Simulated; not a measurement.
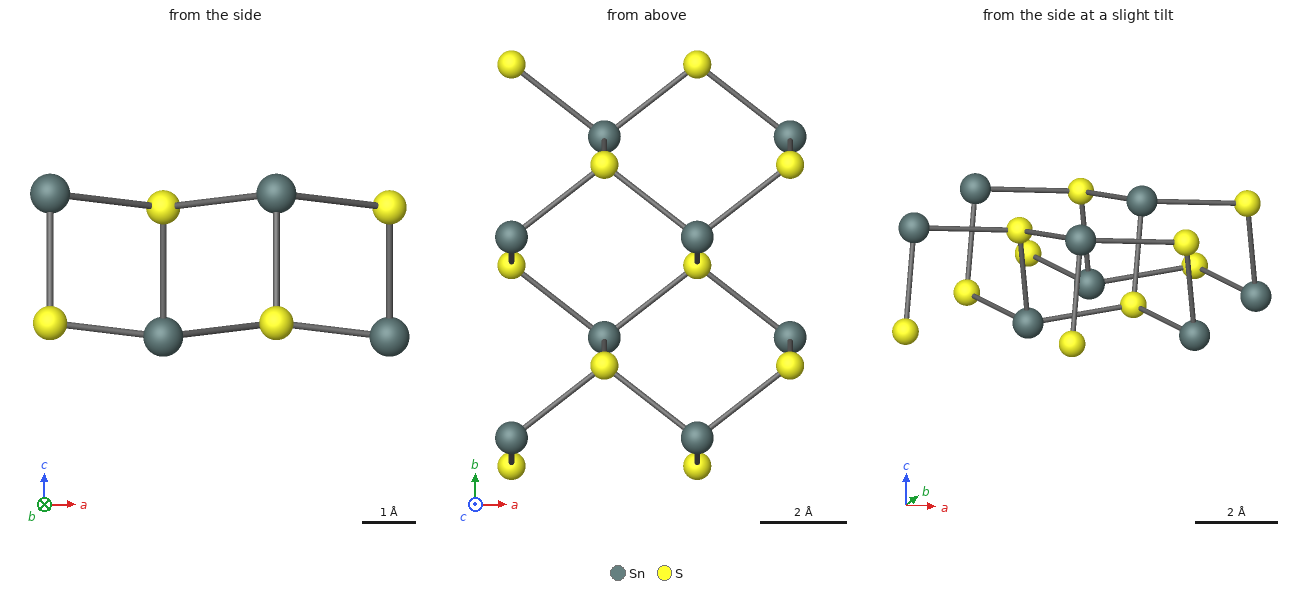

A ball-and-stick picture of a periodic sheet, seen from the side, from above and from the side at a slight tilt. The surface normal points up in side views; the vacuum is left out. 2×2 cells are drawn in the plane, with atoms at the edges repeated.

The cell holds 2 Sn, 2 S.

### Are the two faces alike, and what ends them?

The top face ends in S and Sn, the bottom face in S and Sn. The two faces are alike.

### Estimate the thickness.

About 2.7 Å from the lowest to the highest atom.

### What is the stacking of atomic planes, top to bottom?

Two planes: SnS / SnS.

### Give the coordination of the atoms.

The neighbours of Sn are three S in a trigonal pyramidal arrangement at about 2.6 to 2.8 Å. S bonds to three Sn in a trigonal pyramidal arrangement at about 2.6 to 2.8 Å. The contacts within bonding distance build SnS layers parallel to the surface.

Its origin is a structure based on an entry of the Crystallography Open Database, from which a slab or single sheet was cut. The cell was then strained or its atoms displaced on purpose. The atoms were relaxed in a fixed cell with the program, DFT PBE+D3(BJ), scalar-relativistic, plane waves, PAW.

The PBE+D3(BJ) relaxation behind this (4 atoms in its input) took 1.7 min of wall time on 2 threads of Arm Neoverse V1, with a peak memory of 0.87 GiB. Launch command: `dft run input.yaml --threads 2 --pin off --max-ram 5120MiB --backend cpu --events-out ev --progress --plain --runs-dir out`. The host was shared, and the program was a development build.
